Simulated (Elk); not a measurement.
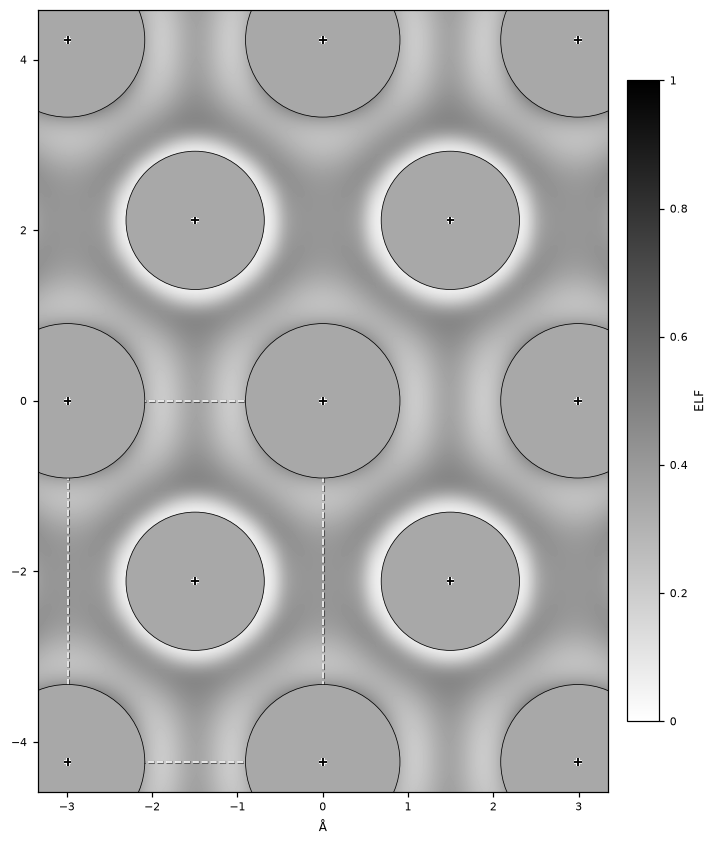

The electron localisation function on a plane through atoms (crosses mark nuclei in the plane; grey discs cover the cores).

The calculation used Elk 11.2.3 (patched build), Kohn-Sham DFT of a periodic cell, PBE, APW+lo converged.

Candidates:
A. TiC, a = 4.33 Å, b = 4.33 Å, c = 4.33 Å, α = 90.00°, β = 90.00°, γ = 90.00°. Space group Fm-3m; a structure from a database of computed crystals, not necessarily the ambient phase.
B. W, a = 4.06 Å, b = 4.06 Å, c = 4.06 Å, α = 90.00°, β = 90.00°, γ = 90.00°. Space group Fm-3m.
C. AlRu, a = 2.99 Å, b = 2.99 Å, c = 2.99 Å, α = 90.00°, β = 90.00°, γ = 90.00°. Space group Pm-3m.

Which system is this?

Candidate C: AlRu on the (011̄) plane of the conventional cell, which holds Ru and Al. Al–Ru (2.59 Å): the ELF is about 0.35 at the midpoint.

Time and hardware: 3 timed runs behind this (PBE single point) took 16 to 31 s of wall time each, on 4 threads of various Arm Neoverse and Intel Xeon processors. Launch command: `OMP_NUM_THREADS=4 elk`. The hosts were shared with other jobs.
